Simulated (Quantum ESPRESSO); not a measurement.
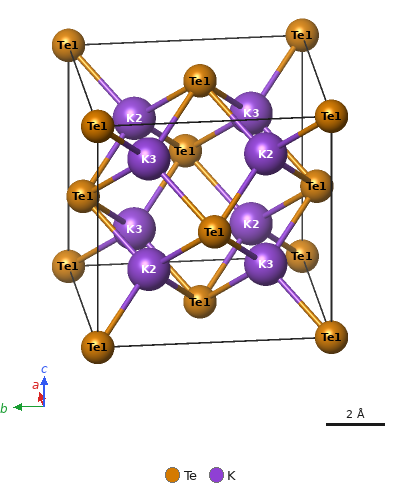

The input geometry (ball-and-stick view of the cell 4 times as large as that of the calculation, set on its symmetry axes, seen at an oblique angle; atoms are numbered from 1 in the order of the input). An atom can appear more than once, as a periodic image.

K2Te: band-structure run (part 1 of 2)

- system: K2Te (3 atoms in the cell)
- method: Kohn-Sham DFT of a periodic cell, r2SCAN, SG15 PBE 1.2, no spin polarisation (Quantum ESPRESSO 7.5)

The structure derives from an entry of the Crystallography Open Database.

**The program's output**
```
This program is part of the open-source Quantum ESPRESSO suite
     for quantum simulation of materials; please cite
         "P. Giannozzi et al., J. Phys.:Condens. Matter 21 395502 (2009);
         "P. Giannozzi et al., J. Phys.:Condens. Matter 29 465901 (2017);
         "P. Giannozzi et al., J. Chem. Phys. 152 154105 (2020);
          URL
     in publications or presentations arising from this work. More details at

     IMPORTANT: XC functional enforced from input :
     Exchange-correlation= R2SCAN
                           (   0   0   0   0   0 497 498)
     Any further DFT definition will be discarded
     Please, verify this is what you really want

     K-points division:     npool     =       2
     Subspace diagonalization in iterative solution of the eigenvalue problem:
     a serial algorithm will be used

     G-vector sticks info
     --------------------
     sticks:   dense  smooth     PW     G-vecs:    dense   smooth      PW
     Sum        2287    2287    649                72257    72257   10969

     Using Slab Decomposition

     bravais-lattice index     =            0
     lattice parameter (alat)  =      10.8930  a.u.
     unit-cell volume          =     913.9641 (a.u.)^3
     number of atoms/cell      =            3
     number of atomic types    =            2
     number of electrons       =        34.00
     number of Kohn-Sham states=           25
     kinetic-energy cutoff     =      70.0000  Ry
     charge density cutoff     =     280.0000  Ry
     scf convergence threshold =      1.0E-08
     mixing beta               =       0.5000
     number of iterations used =            8  plain     mixing
     Exchange-correlation= R2SCAN
                           (   0   0   0   0   0 497 498)

     celldm(1)=  10.893013  celldm(2)=   0.000000  celldm(3)=   0.000000
     celldm(4)=   0.000000  celldm(5)=   0.000000  celldm(6)=   0.000000

     crystal axes: (cart. coord. in units of alat)
               a(1) = (   0.000000   0.707107   0.707107 )
               a(2) = (   0.707107   0.000000   0.707107 )
               a(3) = (   0.707107   0.707107   0.000000 )

     reciprocal axes: (cart. coord. in units 2 pi/alat)
               b(1) = ( -0.707107  0.707107  0.707107 )
               b(2) = (  0.707107 -0.707107  0.707107 )
               b(3) = (  0.707107  0.707107 -0.707107 )

     PseudoPot. # 1 for Te read from file:
     Te_ONCV_PBE-1.2.upf
     Pseudo is Norm-conserving, Zval = 16.0
     Generated using ONCVPSP code by D. R. Hamann
     Using radial grid of  602 points,  6 beta functions with:
                l(1) =   0
                l(2) =   0
                l(3) =   1
                l(4) =   1
                l(5) =   2
                l(6) =   2

     PseudoPot. # 2 for K  read from file:
     K_ONCV_PBE-1.2.upf
     Pseudo is Norm-conserving, Zval =  9.0
     Generated using ONCVPSP code by D. R. Hamann
     Using radial grid of  602 points,  6 beta functions with:
                l(1) =   0
                l(2) =   0
                l(3) =   1
                l(4) =   1
                l(5) =   2
                l(6) =   2

     atomic species   valence    mass     pseudopotential
     Te               16.00   127.60000     Te( 1.00)
     K                 9.00    39.09830     K ( 1.00)

     No symmetry found

   Cartesian axes

     site n.     atom                  positions (alat units)
         1        Te     tau(   1) = (   0.0000000   0.0000000   0.0000000  )
         2        K      tau(   2) = (   1.0606602   1.0606602   1.0606602  )
         3        K      tau(   3) = (   0.3535534   0.3535534   0.3535534  )

     number of k points=    36  Fermi-Dirac smearing, width (Ry)=  0.0037
                       cart. coord. in units 2pi/alat
        k(    1) = (   0.0000000   0.0000000   0.0000000), wk =   0.0312500
        k(    2) = (   0.1767767   0.1767767  -0.1767767), wk =   0.0625000
        k(    3) = (  -0.3535534  -0.3535534   0.3535534), wk =   0.0312500
        k(    4) = (   0.1767767  -0.1767767   0.1767767), wk =   0.0625000
        k(    5) = (   0.3535534   0.0000000   0.0000000), wk =   0.0625000
        k(    6) = (  -0.1767767  -0.5303301   0.5303301), wk =   0.0625000
        k(    7) = (   0.0000000  -0.3535534   0.3535534), wk =   0.0625000
        k(    8) = (  -0.3535534   0.3535534  -0.3535534), wk =   0.0312500
        k(    9) = (  -0.1767767   0.5303301  -0.5303301), wk =   0.0625000
        k(   10) = (  -0.7071068   0.0000000   0.0000000), wk =   0.0312500
        k(   11) = (  -0.1767767   0.1767767   0.1767767), wk =   0.0625000
        k(   12) = (   0.0000000   0.3535534   0.0000000), wk =   0.0625000
        k(   13) = (  -0.5303301  -0.1767767   0.5303301), wk =   0.0625000
        k(   14) = (  -0.3535534   0.0000000   0.3535534), wk =   0.0625000
        k(   15) = (   0.0000000   0.0000000   0.3535534), wk =   0.0625000
        k(   16) = (   0.1767767   0.1767767   0.1767767), wk =   0.0625000
        k(   17) = (  -0.3535534  -0.3535534   0.7071068), wk =   0.0625000
        k(   18) = (  -0.1767767  -0.1767767   0.5303301), wk =   0.0625000
        k(   19) = (  -0.5303301   0.5303301  -0.1767767), wk =   0.0625000
        k(   20) = (  -0.3535534   0.7071068  -0.3535534), wk =   0.0625000
        k(   21) = (  -0.8838835   0.1767767   0.1767767), wk =   0.0625000
        k(   22) = (  -0.7071068   0.3535534   0.0000000), wk =   0.0625000
        k(   23) = (  -0.3535534   0.3535534   0.0000000), wk =   0.0625000
        k(   24) = (  -0.1767767   0.5303301  -0.1767767), wk =   0.0625000
        k(   25) = (  -0.7071068   0.0000000   0.3535534), wk =   0.0625000
        k(   26) = (  -0.5303301   0.1767767   0.1767767), wk =   0.0625000
        k(   27) = (   0.3535534  -0.3535534  -0.3535534), wk =   0.0312500
        k(   28) = (   0.5303301  -0.1767767  -0.5303301), wk =   0.0625000
        k(   29) = (   0.0000000  -0.7071068   0.0000000), wk =   0.0312500
        k(   30) = (   0.5303301  -0.5303301  -0.1767767), wk =   0.0625000
        k(   31) = (   0.7071068  -0.3535534  -0.3535534), wk =   0.0625000
        k(   32) = (   0.1767767  -0.8838835   0.1767767), wk =   0.0625000
        k(   33) = (   0.3535534  -0.7071068   0.0000000), wk =   0.0625000
        k(   34) = (   0.0000000   0.0000000  -0.7071068), wk =   0.0312500
        k(   35) = (   0.1767767   0.1767767  -0.8838835), wk =   0.0625000
        k(   36) = (  -0.3535534  -0.3535534  -0.3535534), wk =   0.0312500

     Dense  grid:    72257 G-vectors     FFT dimensions: (  60,  60,  60)

     WARNING: libxc functional with ID  497 depends
      on external parameters: check the user_guide of
      QE if you need to modify them or to check their
      default values.

     WARNING: libxc functional with ID  498 depends
      on external parameters: check the user_guide of
      QE if you need to modify them or to check their
      default values.

     Initial potential from superposition of free atoms

     starting charge      33.4315, renormalised to      34.0000

     negative rho (up,down):  1.454E-05 0.000E+00
     Starting wfcs are random

     Self-consistent Calculation

     iteration #  1     ecut=    70.00 Ry     beta= 0.50
     Davidson diagonalization with overlap
     ethr =  1.00E-02,  avg # of iterations = 11.3

     total energy              =     145.73818557 Ry
     estimated scf accuracy    <    6674.98034016 Ry

     iteration #  2     ecut=    70.00 Ry     beta= 0.50
     Davidson diagonalization with overlap
     ethr =  1.00E-02,  avg # of iterations =  6.6

     total energy              =    -302.27425975 Ry
     estimated scf accuracy    <    1681.40192233 Ry

     iteration #  3     ecut=    70.00 Ry     beta= 0.50
     Davidson diagonalization with overlap
     ethr =  1.00E-02,  avg # of iterations =  2.0

     total energy              =    -287.80745865 Ry
     estimated scf accuracy    <     743.78734833 Ry

     iteration #  4     ecut=    70.00 Ry     beta= 0.50
     Davidson diagonalization with overlap
     ethr =  1.00E-02,  avg # of iterations =  2.2

     total energy              =    -287.92903527 Ry
     estimated scf accuracy    <      35.30964690 Ry

     iteration #  5     ecut=    70.00 Ry     beta= 0.50
     Davidson diagonalization with overlap
     ethr =  1.00E-02,  avg # of iterations =  1.0

     negative rho (up,down):  4.138E-02 0.000E+00

     total energy              =    -287.95599683 Ry
     estimated scf accuracy    <       0.25011963 Ry

     iteration #  6     ecut=    70.00 Ry     beta= 0.50
     Davidson diagonalization with overlap
     ethr =  7.36E-04,  avg # of iterations =  5.5

     negative rho (up,down):  1.530E-02 0.000E+00

     total energy              =    -287.97281633 Ry
     estimated scf accuracy    <       0.11988962 Ry

     iteration #  7     ecut=    70.00 Ry     beta= 0.50
     Davidson diagonalization with overlap
     ethr =  3.53E-04,  avg # of iterations =  1.4

     total energy              =    -287.97505631 Ry
     estimated scf accuracy    <       0.01752117 Ry

     iteration #  8     ecut=    70.00 Ry     beta= 0.50
     Davidson diagonalization with overlap
     ethr =  5.15E-05,  avg # of iterations =  4.8

     total energy              =    -287.97618670 Ry
     estimated scf accuracy    <       0.00246823 Ry

     iteration #  9     ecut=    70.00 Ry     beta= 0.50
     Davidson diagonalization with overlap
     ethr =  7.26E-06,  avg # of iterations =  5.0

     negative rho (up,down):  7.508E-07 0.000E+00

     total energy              =    -287.97613361 Ry
     estimated scf accuracy    <       0.00075855 Ry

     iteration # 10     ecut=    70.00 Ry     beta= 0.50
     Davidson diagonalization with overlap
     ethr =  2.23E-06,  avg # of iterations =  3.3

     total energy              =    -287.97640915 Ry
     estimated scf accuracy    <       0.00000716 Ry

     iteration # 11     ecut=    70.00 Ry     beta= 0.50
     Davidson diagonalization with overlap
     ethr =  2.11E-08,  avg # of iterations =  4.1

     total energy              =    -287.97643158 Ry
     estimated scf accuracy    <       0.00000102 Ry

     iteration # 12     ecut=    70.00 Ry     beta= 0.50
     Davidson diagonalization with overlap
     ethr =  2.99E-09,  avg # of iterations =  2.1

     total energy              =    -287.97643172 Ry
     estimated scf accuracy    <       0.00000078 Ry

     iteration # 13     ecut=    70.00 Ry     beta= 0.50
     Davidson diagonalization with overlap
     ethr =  2.30E-09,  avg # of iterations =  1.2

     total energy              =    -287.97643172 Ry
     estimated scf accuracy    <       0.00000018 Ry

     iteration # 14     ecut=    70.00 Ry     beta= 0.50
     Davidson diagonalization with overlap
     ethr =  5.43E-10,  avg # of iterations =  1.9

     total energy              =    -287.97643170 Ry
     estimated scf accuracy    <       0.00000005 Ry

     iteration # 15     ecut=    70.00 Ry     beta= 0.50
     Davidson diagonalization with overlap
     ethr =  1.60E-10,  avg # of iterations =  2.0

     total energy              =    -287.97643170 Ry
     estimated scf accuracy    <       0.00000002 Ry

     iteration # 16     ecut=    70.00 Ry     beta= 0.50
     Davidson diagonalization with overlap
     ethr =  4.84E-11,  avg # of iterations =  1.9

     End of self-consistent calculation

          k = 0.0000 0.0000 0.0000 (  9185 PWs)   bands (ev):

   -31.0055 -31.0055 -31.0055 -30.9976 -30.9976 -28.3439 -28.3192 -10.9669
   -10.9669 -10.9669 -10.8648 -10.8648 -10.8647  -6.4646   2.5016   2.5016
     2.5016   5.0925   8.1186   8.1186   9.7443   9.7443   9.7446  10.1216
    10.1216

          k = 0.1768 0.1768-0.1768 (  9072 PWs)   bands (ev):

   -31.0056 -31.0055 -31.0055 -30.9976 -30.9976 -28.3402 -28.3226 -10.9614
   -10.9535 -10.9535 -10.8945 -10.8810 -10.8810  -6.4001   2.1077   2.5287
     2.5287   6.0729   8.0505   8.0505   8.7485   9.4755   9.7133   9.7134
    10.4730

          k =-0.3536-0.3536 0.3536 (  9030 PWs)   bands (ev):

   -31.0056 -31.0055 -31.0055 -30.9976 -30.9976 -28.3313 -28.3311 -10.9545
   -10.9247 -10.9219 -10.9219 -10.9154 -10.9154  -6.3365   1.8605   2.5551
     2.5551   7.0898   7.4788   8.0500   8.0500   9.9766   9.9767  10.1206
    10.1206

          k = 0.1768-0.1768 0.1768 (  9072 PWs)   bands (ev):

   -31.0056 -31.0055 -31.0055 -30.9976 -30.9976 -28.3402 -28.3226 -10.9614
   -10.9535 -10.9535 -10.8945 -10.8810 -10.8810  -6.4001   2.1077   2.5287
     2.5287   6.0729   8.0505   8.0505   8.7486   9.4755   9.7133   9.7135
    10.4730

          k = 0.3536 0.0000 0.0000 (  9069 PWs)   bands (ev):

   -31.0056 -31.0055 -31.0055 -30.9976 -30.9976 -28.3396 -28.3230 -10.9804
   -10.9804 -10.9571 -10.9018 -10.8564 -10.8564  -6.3798   2.0512   2.5156
     2.5156   6.2354   7.5518   8.3939   8.5597   9.9722   9.9724  10.0911
    10.0915

          k =-0.1768-0.5303 0.5303 (  9049 PWs)   bands (ev):

   -31.0056 -31.0055 -31.0055 -30.9976 -30.9976 -28.3341 -28.3282 -11.0127
   -10.9749 -10.9713 -10.8731 -10.8684 -10.8594  -6.3178   1.9592   2.3741
     2.5405   6.4546   7.8047   8.3717   8.6125   9.5468   9.5975  10.5187
    10.5546

          k = 0.0000-0.3536 0.3536 (  9039 PWs)   bands (ev):

   -31.0056 -31.0055 -31.0055 -30.9976 -30.9976 -28.3353 -28.3270 -11.0039
   -10.9458 -10.9294 -10.9158 -10.9079 -10.8491  -6.3379   2.0387   2.3293
     2.5541   6.7724   7.5999   8.1064   8.6309   9.3615   9.4165  10.5162
    10.6649

          k =-0.3536 0.3536-0.3536 (  9030 PWs)   bands (ev):

   -31.0056 -31.0055 -31.0055 -30.9976 -30.9976 -28.3313 -28.3311 -10.9545
   -10.9247 -10.9219 -10.9219 -10.9154 -10.9154  -6.3365   1.8605   2.5551
     2.5551   7.0898   7.4788   8.0500   8.0500   9.9766   9.9768  10.1205
    10.1206

          k =-0.1768 0.5303-0.5303 (  9049 PWs)   bands (ev):

   -31.0056 -31.0055 -31.0055 -30.9976 -30.9976 -28.3341 -28.3282 -11.0127
   -10.9749 -10.9713 -10.8731 -10.8684 -10.8594  -6.3178   1.9592   2.3741
     2.5405   6.4546   7.8047   8.3717   8.6125   9.5468   9.5975  10.5187
    10.5545

          k =-0.7071 0.0000 0.0000 (  8984 PWs)   bands (ev):

   -31.0057 -31.0055 -31.0055 -30.9976 -30.9976 -28.3353 -28.3268 -11.0460
   -10.9937 -10.9937 -10.8483 -10.8483 -10.8356  -6.2985   1.8152   2.5272
     2.5272   5.9476   7.5102   9.2844   9.5125   9.7862   9.7863  10.2417
    10.5443

          k =-0.1768 0.1768 0.1768 (  9072 PWs)   bands (ev):

   -31.0056 -31.0055 -31.0055 -30.9976 -30.9976 -28.3402 -28.3226 -10.9614
   -10.9535 -10.9535 -10.8945 -10.8810 -10.8810  -6.4001   2.1077   2.5287
     2.5287   6.0729   8.0505   8.0505   8.7486   9.4756   9.7133   9.7133
    10.4730

          k = 0.0000 0.3536 0.0000 (  9069 PWs)   bands (ev):

   -31.0056 -31.0055 -31.0055 -30.9976 -30.9976 -28.3396 -28.3230 -10.9804
   -10.9804 -10.9571 -10.9018 -10.8564 -10.8564  -6.3798   2.0512   2.5156
     2.5156   6.2354   7.5518   8.3939   8.5597   9.9722   9.9722  10.0911
    10.0911
```

Timing: the r2SCAN band structure behind this (3 atoms in its input) needed 27 min on 2 MPI ranks of AMD EPYC 7571. The host was shared with other jobs, which can slow a run.
